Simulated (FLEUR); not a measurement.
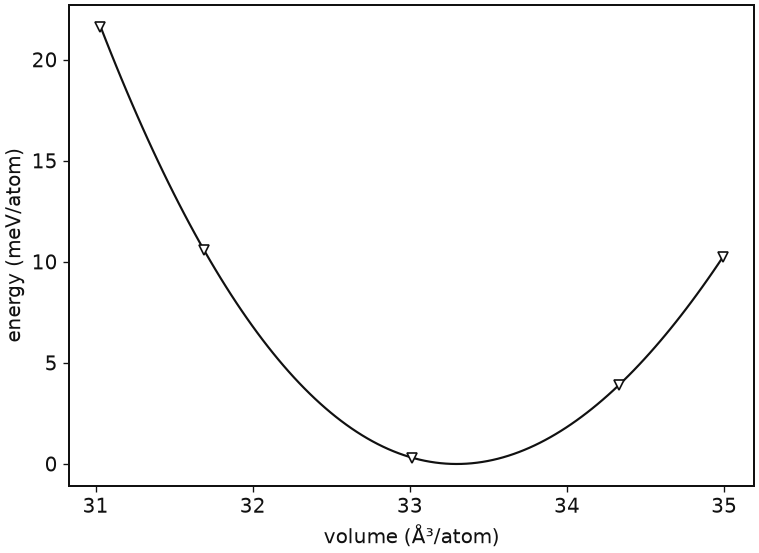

The figure shows the energy against volume for Y, space group P6_3/mmc (No. 194).

Structure:
```
CELL_PARAMETERS angstrom
3.64740 0.00000 0.00000
-1.82370 3.15874 0.00000
0.00000 0.00000 5.73060
ATOMIC_POSITIONS crystal
Y 0.66667 0.33333 0.75000
Y 0.33333 0.66667 0.25000
```

Method: all-electron LAPW DFT, no spin polarisation; energies at scaled volumes of the given cell, shape and fractions fixed, counted from the fit's minimum, third-order Birch-Murnaghan fit (FLEUR MaX-R8.1 (later development tree)). Level: SCAN.

k mesh 8×8×5; occupations Fermi–Dirac; smearing width 0.05 eV; potentials all electron; program settings basis FLAPW, kmax 4.1 1/bohr.

This calculation gives: equilibrium volume 33.30 Å³/atom and bulk modulus 40.8 GPa.

Now the level changes from SCAN to BLYP. What happens?

The equilibrium volume rises from 33.30 to 33.64 Å³/atom (+1.0 %) and the bulk modulus falls from 40.8 to 38.9 GPa (−4.7 %).

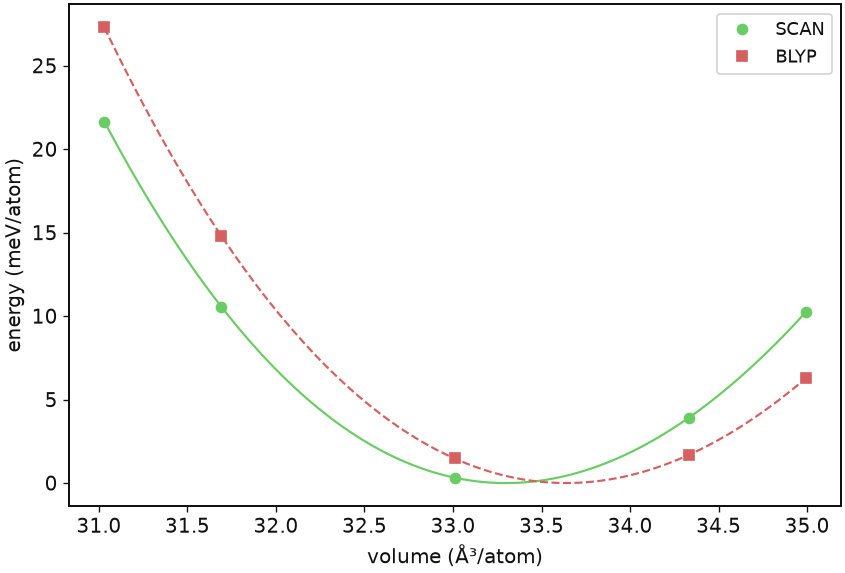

The two results together.

For both, limits of the calculation: the atomic fractions, and in a volume scan the shape, are frozen while scaling, which makes layered, chain and framework solids too stiff.

V0 and the bulk modulus come from third-order Birch–Murnaghan fits.
